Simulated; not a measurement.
WS$_{2}$: several calculations on one system

**1. A change**

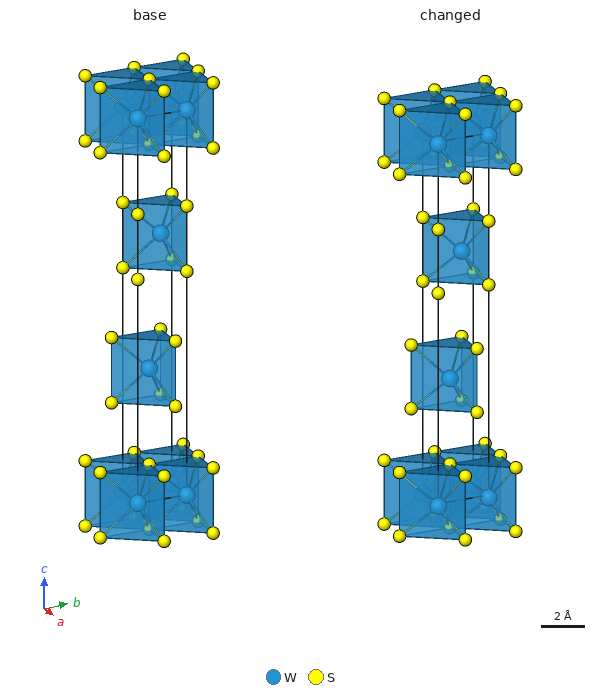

Left: a symmetric starting cell of WS2. Right: the same structure after one change, at the same scale. The picture is a polyhedral view of the conventional cell (3 times the calculation's cell), seen slightly off an axis. Lengths and directions refer to the drawn axes.

Theory: DFT PBE, scalar-relativistic, plane waves, PAW. Settings: plane-wave cutoff 420 eV; k-point mesh 12 × 12 × 12; occupations gaussian; smearing width 0.02 eV; no spin polarisation.

### Which change leads from the left to the right?

The cell is strained by −6.0 % along c and +3.0 % across it (volume −0.3 %) and atoms are displaced by 0.12 Å relative to the cell: W 0.12 Å along −c. No relaxation follows. The starting cell wasn't computed here and needn't be at equilibrium, so the pressure needn't be due to the change alone.

### How do the computed properties respond?

Near-neighbour distances before and after: S–W 2.391 → 2.522 Å, S–W 2.415 → 2.327 Å. The space group stays R3m (No. 160). The pressure is 2.1 GPa (not all of it need come from the change, since the unchanged cell can be under pressure at this level too). The principal stresses (compression positive) are 8.0 GPa along c and −0.8 GPa across it. The largest force is 4.7 eV/Å, on the W atom, along +c. The forces mostly point back along the displacements (cosine −0.81).

**2. A change**

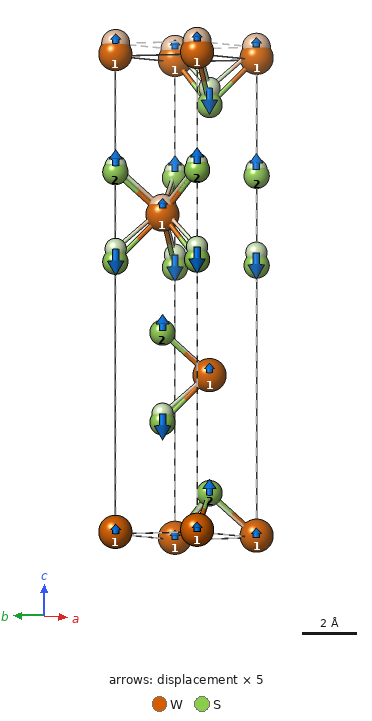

A symmetric starting cell of WS₂, drawn pale, and a changed version of it, drawn solid. The blue arrows show how the atoms are displaced (without the part that the change of the cell carries along), magnified 5 times. Besides, the cell is strained by −2.6 % along c and +0.4 % across it (volume −1.7 %). A ball-and-stick model of the conventional cell (3 times the calculation's cell), seen from a free direction. Lengths and directions refer to the drawn axes.

Level of theory: DFT PBE, scalar-relativistic, plane waves, PAW. (plane-wave cutoff 420 eV; k-point mesh 12 × 12 × 12; occupations gaussian; smearing width 0.02 eV; no spin polarisation)

Question: How are the atoms displaced, and what does the calculation give?

Answer: Atoms are displaced by up to 0.20 Å (root mean square over those that move 0.15 Å) relative to the cell: W 0.08 Å along +c. No relaxation follows. The starting cell wasn't computed here and needn't be at equilibrium, so the pressure needn't be due to the change alone. Near-neighbour distances before and after: S–W 2.415 → 2.585 Å, S–W 2.391 → 2.403 Å. The space group stays R3m (No. 160). The pressure is −6.2 GPa (not all of it need come from the change, since the unchanged cell can be under pressure at this level too). The principal stresses (compression positive) are −13.9 GPa along c and −2.3 GPa across it. The largest force is 3.5 eV/Å, on an S atom. The forces mostly point back along the displacements (cosine −0.84).

**3. Distortion**

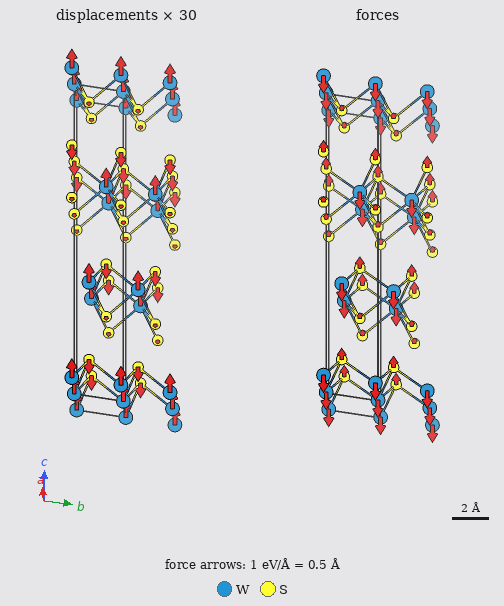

Left: a symmetric starting cell of WS2, with red arrows for the displacements applied to it (without the part that the change of the cell carries along). Right: the displaced structure with the computed forces. Besides, the cell is strained by −3.4 % along c and +5.6 % across it (volume +7.8 %). A ball-and-stick model of the conventional cell (3 times the calculation's cell), repeated 2 × 2 × 1 with one cell outlined, seen from a free direction. Lengths and directions refer to the drawn axes.

The calculation used DFT PBE, scalar-relativistic, plane waves, PAW. (plane-wave cutoff 420 eV; k-point mesh 12 × 12 × 12; occupations gaussian; smearing width 0.02 eV; no spin polarisation)

Question: Where do the forces point?

Answer: Atoms are displaced by up to 0.04 Å (root mean square over those that move 0.03 Å) relative to the cell: W 0.04 Å along +c. No relaxation follows. The starting cell wasn't computed here and needn't be at equilibrium, so the pressure needn't be due to the change alone. Near-neighbour distances before and after: S–W 2.415 → 2.490 Å, S–W 2.391 → 2.395 Å. The space group stays R3m (No. 160). The pressure is −4.4 GPa (not all of it need come from the change, since the unchanged cell can be under pressure at this level too). The principal stresses (compression positive) are 5.2 GPa along c and −9.2 GPa across it. The largest force is 2.2 eV/Å, on the W atom, along −c. The forces point straight back along the displacements (cosine −0.99).

**4. Distortion**

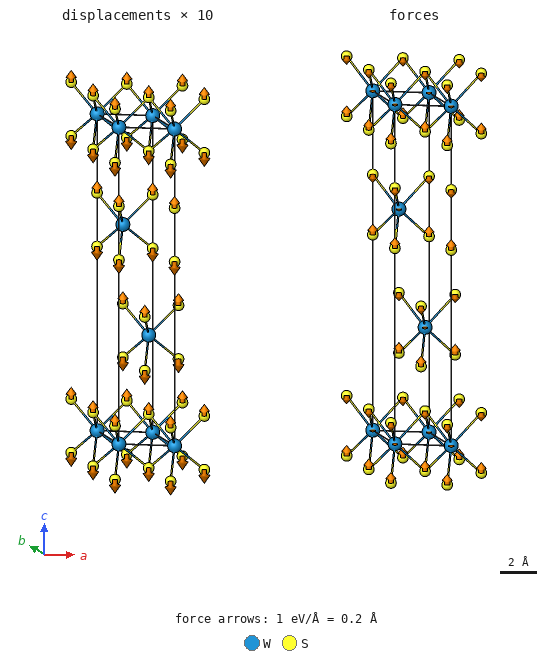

Left: a symmetric starting cell of WS₂, with orange arrows for the displacements applied to it (without the part that the change of the cell carries along). Right: the displaced structure with the computed forces. Besides, the cell is strained by +7.1 % along c and +1.1 % across it (volume +9.6 %). A ball-and-stick model of the conventional cell (3 times the calculation's cell), seen slightly off an axis. Lengths and directions refer to the drawn axes.

These are results of DFT PBE, scalar-relativistic, plane waves, PAW, not measurements. (plane-wave cutoff 420 eV; k-point mesh 12 × 12 × 12; occupations gaussian; smearing width 0.02 eV; no spin polarisation)

### Describe the distortion and the response.

Atoms are displaced by up to 0.08 Å (root mean square over those that move 0.06 Å) relative to the cell: W 0.01 Å along +c. No relaxation follows. The starting cell wasn't computed here and needn't be at equilibrium, so the pressure needn't be due to the change alone. Some distances before and after: S–W 2.415 → 2.572 Å, S–W 2.391 → 2.520 Å. The space group stays R3m (No. 160). The pressure is −14.1 GPa (not all of it need come from the change, since the unchanged cell can be under pressure at this level too). The principal stresses (compression positive) are −25.9 GPa along c and −8.2 GPa across it. The largest force is 3.2 eV/Å, on an S atom. The forces point straight back along the displacements (cosine −1.00).

Run times: 4 timed runs behind this (PBE single point; inputs of 3 atoms) needed 32 to 46 s of wall time each, on one thread (processor not recorded). Launch command: `dft run input.yaml --threads 1 --pin off --max-ram 1331MiB --backend cpu --events-out ev --progress --plain --runs-dir out`. The program was a development build.
